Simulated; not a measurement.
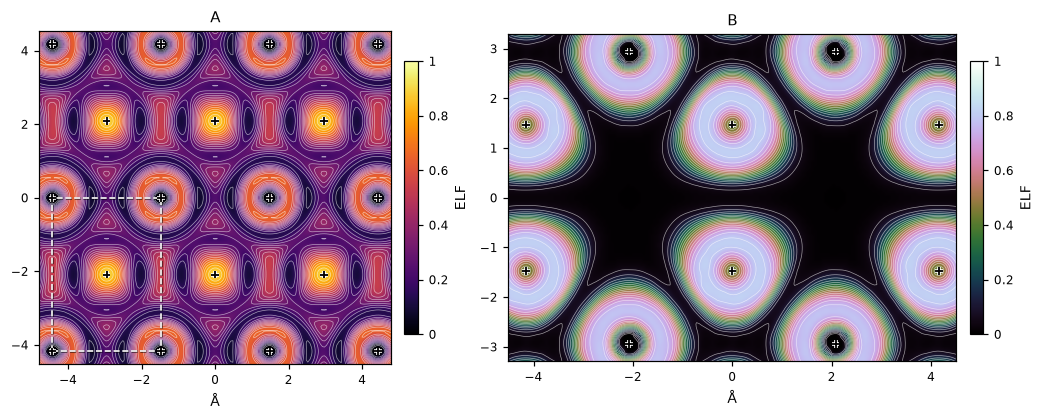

The ELF of 2 systems, each on a plane through atoms (crosses mark nuclei in the plane).

The calculation used DFT PBE, spin-orbit coupling, plane waves, PAW.

System 1: EuF₂, the (101̄) plane of the calculation cell. Space group Fm-3m; started from the fluorite prototype; no Hubbard U on the f states.

```
Eu F
1.0
     0.00000    2.93889    2.93889
     2.93889    0.00000    2.93889
     2.93889    2.93889    0.00000
Eu F
1 2
Direct
  0.00000 0.00000 0.00000
  0.25000 0.25000 0.25000
  0.75000 0.75000 0.75000
```

System 2: TiFe, the (101̄) plane of the conventional cell. Space group Pm-3m; started from the TiFe prototype; the program warned that a starting moment wasn't kept.

```xyz
2
Lattice="2.9543 0.0000 0.0000 0.0000 2.9543 0.0000 0.0000 0.0000 2.9543" Properties=species:S:1:pos:R:3 pbc="T T T"
Ti    1.4772    1.4772    1.4772
Fe    0.0000    0.0000    0.0000
```

Question: Which map belongs to which system?

Answer: Panel A is system 2, TiFe: the plane holds Ti and Fe. Ti–Fe (2.56 Å): the ELF is about 0.25 at the midpoint; no shared electron pair shows on this line. Panel B is system 1, EuF₂: the plane holds Eu and F. Eu–F (2.55 Å): the ELF is about 0.10 at the midpoint; no shared electron pair shows on this line.

Run times: of two timed runs behind this (PBE single point with spin-orbit coupling; inputs of 2 to 3 atoms), the shorter took 37 s of wall time and the longer 75 s, on 2 to 4 threads of AMD EPYC 7R43 (Zen 3) or Arm Neoverse V2. The hosts were shared, and the program was a development build.
